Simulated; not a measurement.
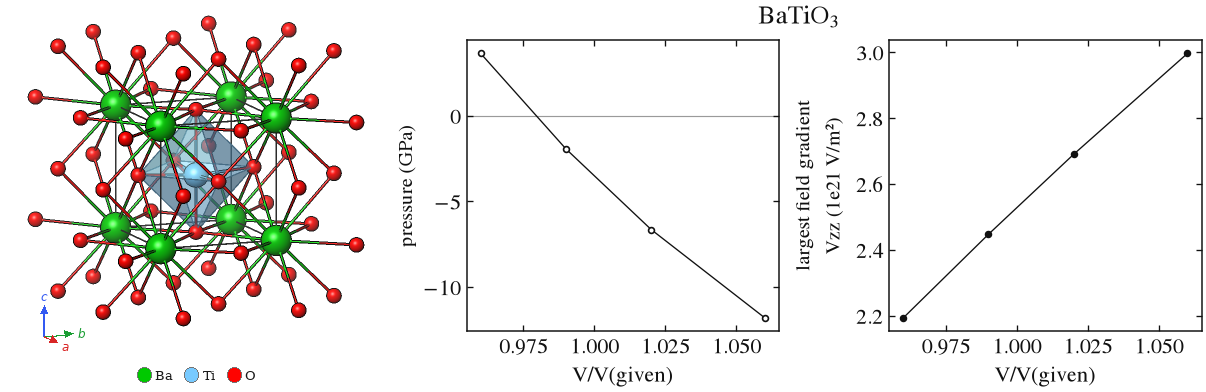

**Figure.** Pressure and largest field gradient Vzz against V/V(given) for BaTiO₃, space group P4mm (No. 99). The conventional cell is drawn beside the plot.

V(given) is 12.86 Å³/atom.

The pressure falls from 3.6 GPa at V/V(given) 0.96 to −11.8 GPa at 1.06, and changes sign near 0.98. The largest field gradient Vzz rises from 2.193 1e21 V/m² at V/V(given) 0.96 to 2.996 1e21 V/m² at 1.06.

Calculation: periodic Kohn-Sham DFT of a crystal at fixed atoms, scaled to the stated factor times the given cell; pressure positive in compression. Level: PBEsol.

- method: all-electron PAW
- relativity: scalar
- k mesh: 7×7×7
- occupations: Fermi–Dirac
- smearing width: 0.08 eV
- nucleus: Gaussian

Starting cell:
```
CELL_PARAMETERS angstrom
3.99980 0.00000 0.00000
0.00000 3.99980 0.00000
0.00000 0.00000 4.01800
ATOMIC_POSITIONS crystal
Ba 0.00000 0.00000 0.00000
Ti 0.50000 0.50000 0.48200
O 0.50000 0.50000 0.01600
O 0.50000 0.00000 0.51500
O 0.00000 0.50000 0.51500
```

Caveats: field gradient without spin-orbit coupling on heavy atoms; no spin-orbit coupling on heavy atoms; shape and atomic fractions are frozen while scaling, which makes layered, chain and framework solids too stiff.

One of the inputs:
```
crystal:
  lattice:
    - [4.0262895137, 0.0, 0.0]
    - [0.0, 4.0262895137, 0.0]
    - [0.0, 0.0, 4.044610047]
  atoms:
    - { symbol: Ba, position: [0.0, 0.0, 0.0] }
    - { symbol: Ti, position: [0.5, 0.5, 0.482] }
    - { symbol: O, position: [0.5, 0.5, 0.016] }
    - { symbol: O, position: [0.5, 0.0, 0.515] }
    - { symbol: O, position: [0.0, 0.5, 0.515] }
kpoints:
  mp_grid: { grid: [7, 7, 7] }
scf:
  occupations: { method: fermi_dirac, width: 0.08 }
hamiltonian:
  xc: pbesol
  pseudopotentials: { kind: all_electron, datasets: crystal }
output:
  forces: true
  stress: true
  eigenvalues: true
  efg: { contact_densities: true }
```

Command:
```bash
dft run input.yaml --threads 2 --pin off --max-ram 8192MiB --backend cpu --events-out ev --progress --plain --runs-dir out
```

Run times: 4 timed runs behind this (inputs of 5 atoms) took 17 to 21 s of wall time each, on 2 threads of Intel Xeon 6975P-C (Granite Rapids). The hosts were shared, and the program was a development build.
